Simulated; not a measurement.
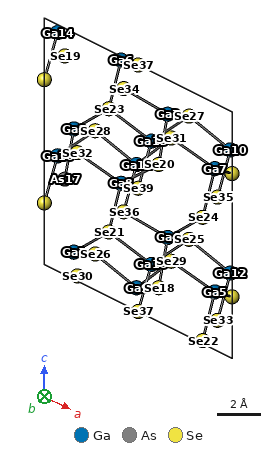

A defect cell of composition Ga16AsSe23, before the relaxation. The picture is a ball-and-stick view of the cell of the calculation (origin shifted), seen along the b axis.

Case: As on a Se site (a), charge +0, atoms relaxed at the host's cell.

These are results of DFT PBE, scalar-relativistic, plane waves, PAW, not measurements.

(plane-wave cutoff 420 eV; k-point mesh 2 × 2 × 2; occupations gaussian; smearing width 0.01 eV; mesh shifted by (0.5, 0.5, 0.5); collinear spin; atoms relaxed in a fixed cell; force threshold 0.025 eV/Å; at most 45 steps)

```
CELL_PARAMETERS angstrom
5.54130 -5.99107 -6.43221
-5.54130 -5.99107 6.43221
-8.07055 5.99107 -6.38667
ATOMIC_POSITIONS crystal
Ga 0.75193 0.01384 0.26713
Ga 0.25193 0.26384 0.01713
Ga 0.75193 0.51384 0.76713
Ga 0.25193 0.76384 0.51713
Ga 0.50329 0.39020 0.39213
Ga 0.00329 0.64020 0.14213
Ga 0.50329 0.89020 0.89213
Ga 0.00329 0.14020 0.64213
Ga 0.08597 0.33466 0.24984
Ga 0.58597 0.58466 0.99984
Ga 0.08597 0.83466 0.74984
Ga 0.58597 0.08466 0.49984
Ga 0.16518 0.03888 0.37484
Ga 0.66518 0.28888 0.12484
Ga 0.16518 0.53888 0.87484
Ga 0.66518 0.78888 0.62484
As 0.70384 0.35659 0.54500
Se 0.20384 0.60659 0.29500
Se 0.70384 0.85659 0.04500
Se 0.20384 0.10659 0.79500
Se 0.93842 0.96616 0.42000
Se 0.43842 0.21616 0.17000
Se 0.93842 0.46616 0.92000
Se 0.43842 0.71616 0.67000
Se 0.36570 0.03201 0.55302
Se 0.86570 0.28201 0.30302
Se 0.36570 0.53201 0.05302
Se 0.86570 0.78201 0.80302
Se 0.27101 0.31232 0.42802
Se 0.77101 0.56232 0.17802
Se 0.27101 0.81232 0.92802
Se 0.77101 0.06232 0.67802
Se 0.51752 0.93727 0.28200
Se 0.01752 0.18727 0.03200
Se 0.51752 0.43727 0.78200
Se 0.01752 0.68727 0.53200
Se 0.09474 0.88948 0.15700
Se 0.59474 0.13948 0.90700
Se 0.09474 0.38948 0.65700
Se 0.59474 0.63948 0.40700
```

> Predict the outcome.

The largest move is that of Se39, 0.36 Å roughly along [−3 0 −1]. By element the largest moves are Se 0.36 Å, Ga 0.17 Å, As 0.14 Å. The cell stays as it was. Among the contacts that change: As17–Se39 3.710 → 3.212 Å, Ga5–Se29 2.489 → 2.558 Å, Ga8–Se39 2.376 → 2.434 Å, Ga15–Se39 2.367 → 2.417 Å. Bond angles that change, for instance: Se23–Ga15–Se39 110.1° → 104.9°, As17–Ga5–Se40 111.7° → 116.7°, Se29–Ga5–Se40 111.9° → 107.1°. After 4 accepted moves (5 points after the start) the energy has fallen by 0.139 eV per cell of the calculation. Largest force component: 0.41 eV/Å at the start, 0.014 eV/Å at the end. 1 step only repeated the SCF at the same geometry.

After the run, drawn alike:

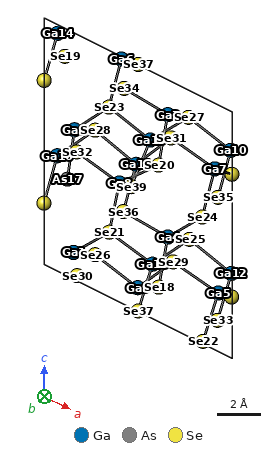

Cost: the PBE relaxation behind this (40 atoms in its input) took 23 min of wall time on 4 threads of virtual AMD Turin (Zen 5), with a peak memory of 6.9 GiB. Launch command: `dft run input.yaml --threads 4 --pin off --max-ram 10240MiB --backend cpu --events-out ev --progress --plain --runs-dir out`. The machine was shared, so the time is rough. The program was a development build.
